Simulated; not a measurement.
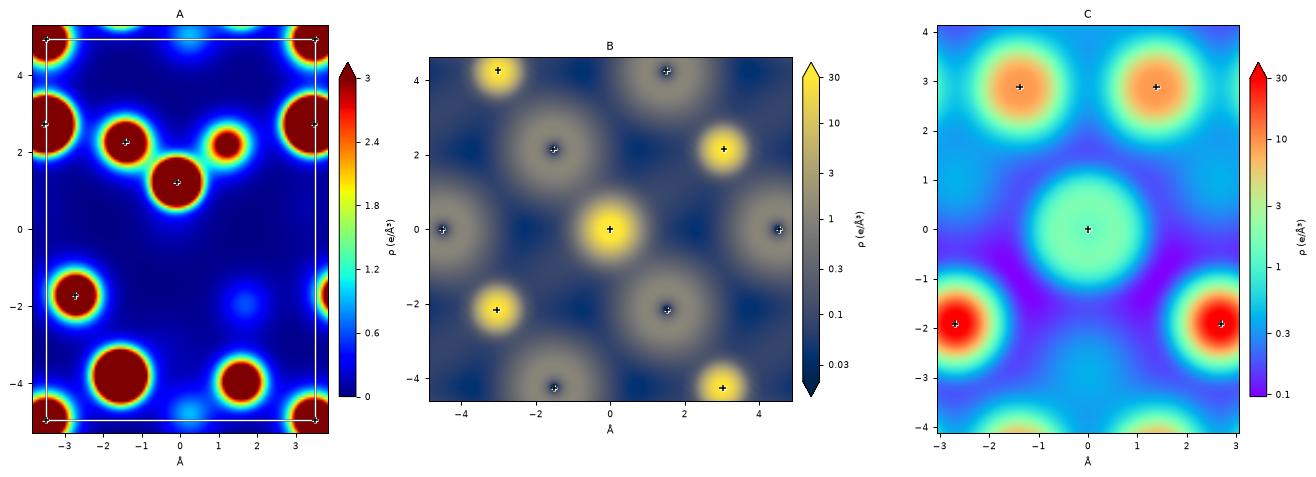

The valence electron density of 3 systems, each on a plane through atoms (crosses mark nuclei in the plane).

Method: DFT PBE, scalar-relativistic, plane waves, PAW.

System 1: LuMg₁₅S₁₆ (cell charge +1, with a compensating background) (cell with a defect), the (101̄) plane of the calculation cell. 

System 2: LaYb₃Ir₈, the (010) plane of the calculation cell. Built by placing these elements on a known structure type; no Hubbard U on the f states and no spin–orbit coupling; the program warned that a starting moment wasn't kept; spin-polarised, but the moments vanished.

System 3: LuVO₄ (amorphous cell), the (110) plane of the calculation cell. Built by placing these elements on a known structure type; not relaxed (largest force 0.6 eV/Å); computed without spin polarisation.

```
Lu O V
1.0
     6.99429    0.00000    0.00000
     0.00000    6.99429    0.00000
     0.00000    0.00000    6.99429
Lu O V
4 16 4
Cartesian
  4.3058 3.8487 5.5099
  6.3077 4.8486 2.2402
  6.7832 1.6350 0.4848
  6.0827 1.1540 3.6374
  3.0357 2.0210 5.8043
  3.8527 6.5161 5.3098
  4.1657 4.4546 3.2801
  6.5253 4.5429 6.9151
  1.5177 0.6866 3.7472
  1.8668 4.4391 5.3911
  6.4049 2.7061 2.2668
  6.2703 6.9879 1.6930
  1.4758 4.6078 2.1009
  3.2740 6.5371 1.6052
  5.8014 2.2317 5.5380
  3.8966 4.0999 0.6172
  6.5397 5.5543 4.3215
  1.1128 6.9653 6.3046
  3.9801 1.6602 3.1150
  1.9096 1.9310 1.2319
  0.5103 5.2968 5.7457
  2.6434 0.9828 2.3696
  3.1148 4.7973 1.9483
  2.5481 0.5382 5.3063
```

Question: Which map belongs to which system?

Answer: Panel A is system 3, LuVO₄: the plane holds Lu, O and V. V–O (1.69 Å): the density is about 1.4 e/Å³ at the midpoint. Panel B is system 1, LuMg₁₅S₁₆: the plane holds Lu, Mg and S. Mg–S (2.58 Å): ρ at the midpoint is about 0.28 e/Å³. Panel C is system 2, LaYb₃Ir₈: the plane holds La, Yb and Ir. La–Ir (3.20 Å): the density is about 0.2 e/Å³ at the midpoint.

Wall times: PBE relaxation (32 atoms), 33 s; PBE single point (24 atoms), 50 s; PBE cell relaxation (12 atoms), 8.4 min. They ran on 8 threads of Arm Neoverse V1. Launch command: `dft run input.yaml --threads 8 --pin off --max-ram 14336MiB --backend cpu --events-out ev --progress --plain --runs-dir out`. The times give a sense of scale, and aren't a controlled comparison. The hosts were shared with other jobs. The program was a development build.
